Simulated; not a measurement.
Single-point calculation, with input and output: HfTi15O32 (charge −1) (part 3 of 4)

HfTi15O32 (defect cell, 48 atoms in the cell, total charge −1); DFT PBE, scalar-relativistic, plane waves, PAW, spin-polarised; cutoff 420 eV, 2×2×1 k-mesh, Gaussian smearing of 0.05 eV, collinear spins. The structure derives from a Materials Project entry.

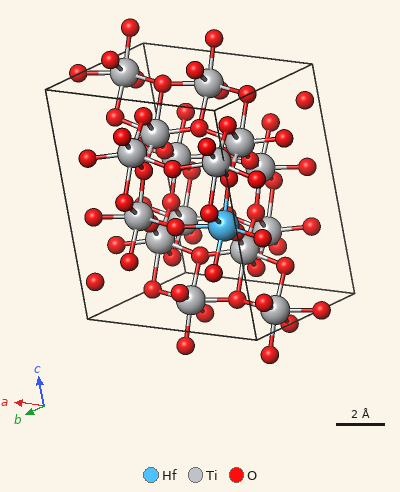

Fig. 1: The structure as given in the input (ball-and-stick view of the cell of the calculation, seen at an oblique angle; bonded neighbours outside the cell are drawn too). An atom can appear more than once, as a periodic image.

**What the program printed, continued**
```
  k-point 0 ↑: bands = ["-53.3613", "-49.4231", "-49.3657", "-49.3491", "-49.3479", "-49.3370", "-49.3260", "-49.3209", "-49.3039", "-49.2965", "-49.2381", "-49.2274", "-49.2267", "-49.2243", "-49.2216", "-49.2145", "-25.8303", "-25.7954", "-25.7859", "-25.7741", "-25.7661", "-25.7587", "-25.7338", "-25.7271", "-25.7114", "-25.7087", "-25.6983", "-25.6886", "-25.6839", "-25.6767", "-25.6656", "-25.6591", "-25.6401", "-25.6368", "-25.6327", "-25.6263", "-25.6191", "-25.6133", "-25.5775", "-25.5737",
      "-25.5682", "-25.5643", "-25.5597", "-25.5523", "-25.5429", "-25.5396", "-25.5357", "-25.5299", "-25.5200", "-25.5097", "-25.4975", "-25.4954", "-25.4907", "-25.4873", "-25.4704", "-25.4683", "-25.4662", "-25.4473", "-25.4462", "-25.4291", "-25.4255", "-22.2905", "-22.2746", "-22.2437", "-10.8699", "-10.5629", "-10.2364", "-10.1347", "-10.0564", "-10.0473", "-9.8274", "-9.7618", "-9.7135", "-9.6847", "-9.6618", "-9.5814", "-9.5538", "-9.5381", "-9.5322", "-9.5254",
      "-9.4376", "-9.4299", "-9.4197", "-9.3906", "-9.2788", "-9.2324", "-9.2133", "-9.1942", "-9.1771", "-9.1639", "-9.1516", "-9.1122", "-9.1019", "-9.0864", "-9.0694", "-9.0523", "-3.1843", "-3.1829", "-3.1806", "-3.1776", "-3.1755", "-3.1682", "-3.1640", "2.2006", "2.2322", "2.3221", "2.3751", "2.4008", "2.4831", "2.5423", "2.5536", "2.5751", "2.6298", "2.6852", "2.7013", "2.7711", "2.7889", "2.7950", "2.8399", "2.8547",
      "2.8798", "2.9787", "3.0406", "3.0760", "3.1212", "3.1436", "3.1646", "3.1975", "3.2140", "3.2227", "3.2934", "3.3578", "3.3833", "3.4260", "3.4442", "3.5321", "3.6035", "3.6138", "3.6525", "3.6778", "3.7656", "3.8658", "3.9863", "4.0770", "4.1047", "4.1336", "4.1483", "4.2130", "4.2366", "4.3226", "4.3769", "4.4486", "4.5091", "4.5732", "4.5883", "4.6545", "4.6814", "4.7645", "4.7961", "4.8145",
      "4.8630", "4.8945", "5.0818", "5.1141", "5.1575", "5.2157", "5.2418", "5.2531", "5.2596", "5.2798", "5.3139", "5.3402", "5.3413", "5.3726", "5.3848", "5.4026", "5.4390", "5.4619", "5.4891", "5.5634", "5.5830", "5.6362", "5.7202", "5.7255", "5.7498", "5.7822", "5.8362", "5.8717", "6.0719", "6.0897", "6.1999", "6.2234", "6.3428", "6.3800", "6.3931", "6.4132", "6.4581", "6.4865", "6.5345", "9.5108",
      "9.7446", "9.7462", "9.7568", "9.8443", "9.8952", "9.9215", "9.9549", "10.0341", "10.0485", "10.0761", "10.1202", "10.1624", "10.2210", "10.2606", "10.3543", "10.4012", "10.5704", "10.6084", "10.6147", "10.6688", "10.7020", "10.7280", "10.7657", "10.8380", "10.9178", "11.0283", "11.0846", "11.1070", "11.1461", "11.1850", "11.2067", "11.2378", "11.2804", "11.2965", "11.3524", "11.3986", "11.4323", "11.5098", "11.5879", "11.6113",
      "11.6432", "11.7132", "11.7320", "11.8392", "11.8583", "11.8820", "11.9340", "12.0147", "12.0588"]
  k-point 1 ↑: bands = ["-53.3613", "-49.4231", "-49.3658", "-49.3491", "-49.3478", "-49.3370", "-49.3259", "-49.3210", "-49.3040", "-49.2966", "-49.2381", "-49.2274", "-49.2267", "-49.2243", "-49.2216", "-49.2144", "-25.8315", "-25.7926", "-25.7872", "-25.7782", "-25.7637", "-25.7568", "-25.7320", "-25.7283", "-25.7193", "-25.7089", "-25.7005", "-25.6881", "-25.6825", "-25.6687", "-25.6567", "-25.6520", "-25.6450", "-25.6351", "-25.6296", "-25.6218", "-25.6204", "-25.6119", "-25.5936", "-25.5843",
      "-25.5678", "-25.5659", "-25.5608", "-25.5538", "-25.5445", "-25.5385", "-25.5354", "-25.5331", "-25.5190", "-25.5031", "-25.4947", "-25.4942", "-25.4898", "-25.4790", "-25.4748", "-25.4696", "-25.4663", "-25.4492", "-25.4463", "-25.4281", "-25.4267", "-22.2905", "-22.2745", "-22.2437", "-10.7690", "-10.6509", "-10.2065", "-10.1494", "-10.0905", "-10.0048", "-9.8802", "-9.8153", "-9.7278", "-9.6737", "-9.6314", "-9.5980", "-9.5593", "-9.5497", "-9.5320", "-9.5211",
      "-9.4623", "-9.4156", "-9.3932", "-9.3687", "-9.2914", "-9.2500", "-9.2150", "-9.1991", "-9.1696", "-9.1502", "-9.1494", "-9.1084", "-9.0934", "-9.0740", "-9.0619", "-9.0368", "-3.1843", "-3.1829", "-3.1806", "-3.1776", "-3.1755", "-3.1681", "-3.1640", "2.1629", "2.2041", "2.3182", "2.3582", "2.4558", "2.5268", "2.5617", "2.5961", "2.6366", "2.6476", "2.6632", "2.6883", "2.7145", "2.7461", "2.7671", "2.7892", "2.8582",
      "2.8626", "2.9397", "2.9997", "3.1204", "3.1406", "3.1620", "3.1961", "3.2230", "3.2973", "3.3203", "3.3412", "3.3571", "3.3709", "3.4104", "3.4317", "3.4807", "3.4939", "3.5141", "3.6889", "3.7764", "3.8184", "3.8480", "3.8769", "4.0215", "4.0467", "4.1161", "4.2121", "4.2909", "4.3257", "4.3436", "4.3729", "4.5167", "4.5450", "4.5864", "4.6068", "4.6328", "4.6783", "4.7001", "4.7099", "4.8257",
      "4.8832", "4.9101", "4.9300", "4.9618", "5.0494", "5.0767", "5.1146", "5.2392", "5.2741", "5.2862", "5.3126", "5.3914", "5.4046", "5.4405", "5.4669", "5.5434", "5.5586", "5.6010", "5.6322", "5.6645", "5.6810", "5.6994", "5.7156", "5.7815", "5.8216", "5.8690", "5.9081", "5.9331", "5.9835", "6.0168", "6.0509", "6.0783", "6.0921", "6.2191", "6.2821", "6.3699", "6.4452", "6.4997", "6.5643", "9.5679",
      "9.6194", "9.8186", "9.8507", "9.8701", "9.8951", "9.9266", "9.9581", "10.0832", "10.1235", "10.1364", "10.1857", "10.2129", "10.2336", "10.3182", "10.3231", "10.3600", "10.3730", "10.4950", "10.5866", "10.6043", "10.6574", "10.7213", "10.7711", "10.8829", "10.8950", "10.9263", "11.0189", "11.0676", "11.1381", "11.2038", "11.2241", "11.2314", "11.2471", "11.3463", "11.3650", "11.4399", "11.4501", "11.5627", "11.6012", "11.6305",
      "11.6635", "11.7136", "11.7930", "11.8553", "11.8656", "11.8787", "11.9575", "12.0402", "12.1560"]
  k-point 2 ↑: bands = ["-53.3613", "-49.4231", "-49.3656", "-49.3490", "-49.3480", "-49.3370", "-49.3256", "-49.3213", "-49.3040", "-49.2966", "-49.2381", "-49.2275", "-49.2266", "-49.2245", "-49.2215", "-49.2145", "-25.8298", "-25.7956", "-25.7857", "-25.7741", "-25.7637", "-25.7583", "-25.7344", "-25.7208", "-25.7112", "-25.7046", "-25.6924", "-25.6777", "-25.6725", "-25.6601", "-25.6545", "-25.6440", "-25.6392", "-25.6310", "-25.6274", "-25.6220", "-25.6148", "-25.6025", "-25.5973", "-25.5888",
      "-25.5857", "-25.5754", "-25.5731", "-25.5688", "-25.5567", "-25.5494", "-25.5439", "-25.5368", "-25.5305", "-25.4910", "-25.4882", "-25.4786", "-25.4757", "-25.4742", "-25.4663", "-25.4647", "-25.4607", "-25.4583", "-25.4571", "-25.4518", "-25.4425", "-22.2935", "-22.2745", "-22.2436", "-10.5605", "-10.5079", "-10.2460", "-10.2078", "-10.0300", "-9.9816", "-9.8964", "-9.8258", "-9.7303", "-9.6771", "-9.6433", "-9.5949", "-9.5589", "-9.5352", "-9.5126", "-9.4989",
      "-9.4601", "-9.4294", "-9.3884", "-9.3670", "-9.3270", "-9.3062", "-9.2755", "-9.2618", "-9.2283", "-9.1653", "-9.1580", "-9.1433", "-9.1196", "-9.0926", "-9.0848", "-9.0611", "-3.1844", "-3.1838", "-3.1807", "-3.1775", "-3.1718", "-3.1676", "-3.1641", "2.1110", "2.1509", "2.2503", "2.2562", "2.4059", "2.4112", "2.4583", "2.4783", "2.5759", "2.5977", "2.6842", "2.6942", "2.7242", "2.7720", "2.7783", "2.7999", "2.8194",
      "2.8218", "2.9903", "3.0283", "3.0833", "3.0931", "3.1363", "3.1678", "3.2010", "3.2216", "3.3778", "3.3968", "3.4943", "3.5250", "3.5797", "3.6206", "3.6514", "3.6750", "3.7246", "3.7492", "3.8908", "3.9305", "3.9451", "3.9503", "3.9861", "4.0104", "4.1233", "4.1669", "4.2350", "4.2637", "4.3165", "4.3544", "4.4674", "4.4782", "4.5155", "4.5359", "4.6710", "4.6782", "4.6960", "4.7123", "4.7251",
      "4.7426", "4.9011", "4.9210", "4.9663", "4.9723", "5.0710", "5.0743", "5.0989", "5.1422", "5.2157", "5.2361", "5.3023", "5.3113", "5.3809", "5.3964", "5.4398", "5.4455", "5.5665", "5.6419", "5.6844", "5.7487", "5.8260", "5.8842", "5.9756", "6.0034", "6.0378", "6.0494", "6.0745", "6.1006", "6.2318", "6.2446", "6.2932", "6.3412", "6.3752", "6.4109", "6.4318", "6.4838", "6.5332", "6.5501", "9.8018",
      "9.8041", "9.8380", "9.8771", "9.9051", "9.9183", "9.9968", "10.0206", "10.0287", "10.0583", "10.0701", "10.1052", "10.1633", "10.1846", "10.2052", "10.2313", "10.2739", "10.2781", "10.3445", "10.4461", "10.4832", "10.4992", "10.6101", "10.6244", "10.7466", "10.7716", "10.7996", "10.8294", "10.8567", "10.8955", "10.9547", "11.0522", "11.0954", "11.1200", "11.1582", "11.1777", "11.1998", "11.2164", "11.2844", "11.3066", "11.3509",
      "11.3996", "11.4201", "11.4453", "11.4962", "11.7606", "11.8938", "11.9578", "12.1263", "12.1815"]
  k-point 3 ↓: bands = ["-53.3613", "-49.4231", "-49.3656", "-49.3494", "-49.3476", "-49.3366", "-49.3255", "-49.3214", "-49.3045", "-49.2966", "-49.2378", "-49.2273", "-49.2270", "-49.2243", "-49.2215", "-49.2148", "-25.8313", "-25.7923", "-25.7872", "-25.7780", "-25.7622", "-25.7583", "-25.7319", "-25.7232", "-25.7175", "-25.7073", "-25.6884", "-25.6732", "-25.6600", "-25.6577", "-25.6474", "-25.6405", "-25.6345", "-25.6297", "-25.6256", "-25.6206", "-25.6173", "-25.6140", "-25.6044", "-25.5978",
      "-25.5900", "-25.5798", "-25.5741", "-25.5720", "-25.5551", "-25.5500", "-25.5445", "-25.5335", "-25.5305", "-25.4901", "-25.4835", "-25.4783", "-25.4729", "-25.4694", "-25.4675", "-25.4666", "-25.4614", "-25.4587", "-25.4547", "-25.4538", "-25.4460", "-22.2935", "-22.2745", "-22.2436", "-10.4712", "-10.4069", "-10.3477", "-10.3270", "-9.9705", "-9.9209", "-9.8934", "-9.8542", "-9.7517", "-9.7164", "-9.6995", "-9.6693", "-9.5733", "-9.5240", "-9.5027", "-9.4961",
      "-9.4435", "-9.4401", "-9.3922", "-9.3891", "-9.2905", "-9.2752", "-9.2670", "-9.2457", "-9.2319", "-9.1716", "-9.1671", "-9.1543", "-9.0984", "-9.0759", "-9.0658", "-9.0414", "-3.1844", "-3.1837", "-3.1807", "-3.1775", "-3.1719", "-3.1676", "-3.1642", "2.1033", "2.1441", "2.2294", "2.2401", "2.4675", "2.4759", "2.4974", "2.5190", "2.5819", "2.5991", "2.6263", "2.6624", "2.6924", "2.7016", "2.8100", "2.8158", "2.8280",
      "2.8695", "2.8981", "2.9289", "3.1133", "3.1252", "3.1372", "3.1574", "3.2415", "3.2627", "3.4023", "3.4125", "3.5327", "3.5512", "3.5656", "3.6146", "3.6378", "3.6650", "3.7198", "3.7298", "3.7364", "3.7678", "3.8939", "3.9459", "4.1719", "4.1830", "4.1990", "4.2072", "4.2278", "4.2514", "4.3829", "4.3891", "4.4124", "4.4428", "4.4687", "4.4718", "4.5942", "4.6124", "4.6528", "4.6662", "4.7189",
      "4.7388", "4.8322", "4.8844", "4.9641", "5.0022", "5.0475", "5.0730", "5.1825", "5.1954", "5.2944", "5.3189", "5.3653", "5.3742", "5.4101", "5.4342", "5.4698", "5.4849", "5.5642", "5.6531", "5.7656", "5.8086", "5.8860", "5.8960", "5.9762", "6.0068", "6.0243", "6.0711", "6.0988", "6.1081", "6.1396", "6.1499", "6.2705", "6.3194", "6.3426", "6.3512", "6.3651", "6.3965", "6.4497", "6.4799", "9.7693",
      "9.7957", "9.8098", "9.8572", "9.9463", "9.9680", "9.9842", "10.0394", "10.0539", "10.0753", "10.0979", "10.1270", "10.1277", "10.1528", "10.1985", "10.2088", "10.2450", "10.3175", "10.3588", "10.4288", "10.4773", "10.4903", "10.5808", "10.6175", "10.7794", "10.8138", "10.8386", "10.8572", "10.8926", "10.9056", "10.9681", "11.0235", "11.0778", "11.1046", "11.1425", "11.1848", "11.2166", "11.2295", "11.2741", "11.2856", "11.3231",
      "11.3305", "11.3666", "11.4045", "11.4238", "11.8238", "11.9528", "12.0665", "12.2312", "12.3064"]
--- Löwdin populations: 48 sites ---
  site symbol       q [e]    m [muB]
     0     Hf     24.6337     0.0000
     1     Ti     10.6861     0.0000
     2     Ti     10.6968    -0.0000
     3     Ti     10.6963    -0.0000
     4     Ti     10.6827    -0.0005
     5     Ti     10.6815     0.0004
     6     Ti     10.6757    -0.0005
     7     Ti     10.6809     0.0005
     8     Ti     10.6966     0.0003
     9     Ti     10.6927     0.0004
    10     Ti     10.6909    -0.0004
    11     Ti     10.6922    -0.0004
    12     Ti     10.6714     0.0000
    13     Ti     10.6802    -0.0000
    14     Ti     10.6769     0.0000
    15     Ti     10.6736    -0.0000
    16      O      6.6517    -0.0000
    17      O      6.6612     0.0000
    18      O      6.6633    -0.0000
    19      O      6.6597     0.0000
    20      O      6.6696    -0.0000
    21      O      6.6630    -0.0000
    22      O      6.6678     0.0000
    23      O      6.6639     0.0000
    24      O      6.5597    -0.0000
    25      O      6.5631    -0.0000
    26      O      6.5592     0.0000
    27      O      6.5591     0.0001
    28      O      6.6470     0.0000
    29      O      6.6478    -0.0000
    30      O      6.6652     0.0000
    31      O      6.6463    -0.0000
    32      O      6.7178     0.0000
    33      O      6.7206    -0.0000
    34      O      6.7111     0.0000
    35      O      6.7188    -0.0000
    36      O      6.5782     0.0000
    37      O      6.5630    -0.0000
    38      O      6.5573     0.0000
    39      O      6.5602     0.0000
    40      O      6.7158     0.0000
    41      O      6.6994    -0.0000
    42      O      6.7137     0.0000
    43      O      6.7016    -0.0000
    44      O      6.6707     0.0000
    45      O      6.6697     0.0000
    46      O      6.6756    -0.0000
    47      O      6.6756    -0.0000
  spilling = 0.003246 (of n_electrons = 399.000000)
--- Bader charges: 48 sites ---
  site symbol  charge [e]  shift [e]    m [muB]
     0     Hf      2.6045     0.0073     0.0000
     1     Ti      2.2266     0.0062     0.0000
     2     Ti      2.2156     0.0057     0.0000
     3     Ti      2.2162     0.0056     0.0000
     4     Ti      2.2328     0.0048    -0.0004
     5     Ti      2.2302     0.0048     0.0004
     6     Ti      2.2335     0.0044    -0.0004
     7     Ti      2.2280     0.0048     0.0004
     8     Ti      2.2178     0.0058     0.0003
     9     Ti      2.2177     0.0056     0.0003
    10     Ti      2.2102     0.0056    -0.0003
    11     Ti      2.2112     0.0056    -0.0003
    12     Ti      2.2314     0.0046     0.0000
    13     Ti      2.2357     0.0055     0.0000
    14     Ti      2.2326     0.0044     0.0000
    15     Ti      2.2385     0.0046     0.0000
    16      O     -1.1504     0.0025     0.0000
    17      O     -1.1615     0.0022     0.0000
    18      O     -1.1621     0.0022     0.0000
    19      O     -1.1581     0.0023     0.0000
    20      O     -1.2012     0.0022     0.0000
    21      O     -1.1508     0.0020     0.0000
    22      O     -1.1589     0.0019     0.0000
    23      O     -1.1555     0.0019     0.0000
    24      O     -1.0518     0.0047     0.0000
    25      O     -1.0528     0.0046     0.0000
    26      O     -1.0505     0.0047     0.0000
    27      O     -1.0484     0.0046     0.0000
    28      O     -1.2093     0.0033     0.0000
    29      O     -1.1539     0.0028     0.0000
    30      O     -1.1644     0.0023     0.0000
    31      O     -1.1527     0.0026     0.0000
    32      O     -1.2503     0.0011     0.0000
    33      O     -1.2228     0.0012     0.0000
    34      O     -1.2141     0.0014     0.0000
    35      O     -1.2200     0.0012     0.0000
    36      O     -1.1346     0.0052     0.0000
    37      O     -1.0532     0.0046     0.0000
    38      O     -1.0475     0.0047     0.0000
    39      O     -1.0504     0.0046     0.0000
    40      O     -1.2218     0.0013     0.0000
    41      O     -1.2611     0.0023     0.0000
    42      O     -1.2178     0.0013     0.0000
    43      O     -1.2632     0.0022     0.0000
    44      O     -1.1608     0.0019     0.0000
    45      O     -1.1595     0.0019     0.0000
    46      O     -1.1618     0.0017     0.0000
    47      O     -1.1615     0.0017     0.0000
  estimated error of the sums over rays = 5.1e-4 e
```

The run behind this (48 atoms in its input) took 5.1 min of wall time on 4 threads of Arm Neoverse V1, with a peak memory of 3.1 GiB. Launch command: `dft run input.yaml --threads 4 --pin off --max-ram 10240MiB --backend cpu --events-out ev --progress --plain --runs-dir out`. The host was shared, so the time is rough. The program was a development build.
